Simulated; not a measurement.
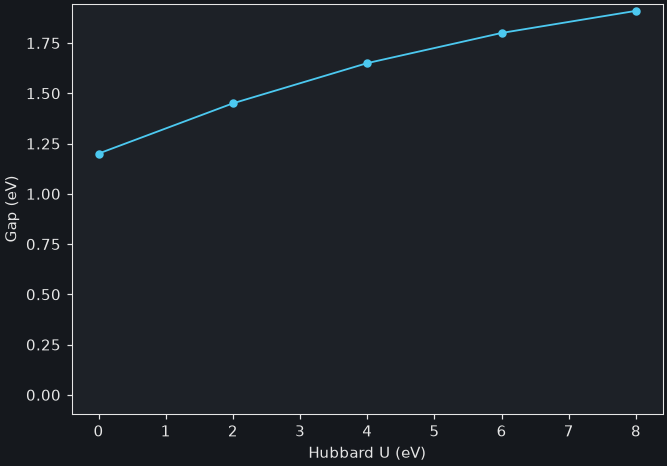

Band gap on the k mesh against U.

System: zincblende AgI, space group F-43m, 2 atoms in the primitive cell; cubic a = 6.473 Å. A Hubbard U on Ag d is varied. Level of theory: PBEsol, all-electron LAPW, no spin polarisation, no spin-orbit coupling, 7×7×7 k mesh in the self-consistent step, Fermi-Dirac smearing of 0.05 eV.

Q: What does U do to the gap?

A: The gap goes from 1.20 eV at U = 0 eV to 1.91 eV at U = 8 eV. For each eV of U it grows by 0.12 eV at first and by 0.05 eV at the end.

```csv
U (eV),gap (eV)
0,1.20
2,1.45
4,1.65
6,1.80
8,1.91
```

Spin-orbit coupling is left out, which matters for I. U is the effective U less J, on atomic orbitals that reach past the spheres. LDA, GGA and most meta-GGA functionals understate gaps. The size of a U depends on the program's projectors, so values don't carry over to other programs.

Timing: 5 timed runs behind this (inputs of 2 atoms) needed 10 to 12 s of wall time each (median 11 s), on one thread of Intel Xeon Platinum 8488C (Sapphire Rapids). The hosts were shared, so the times are rough. The program was a development build.
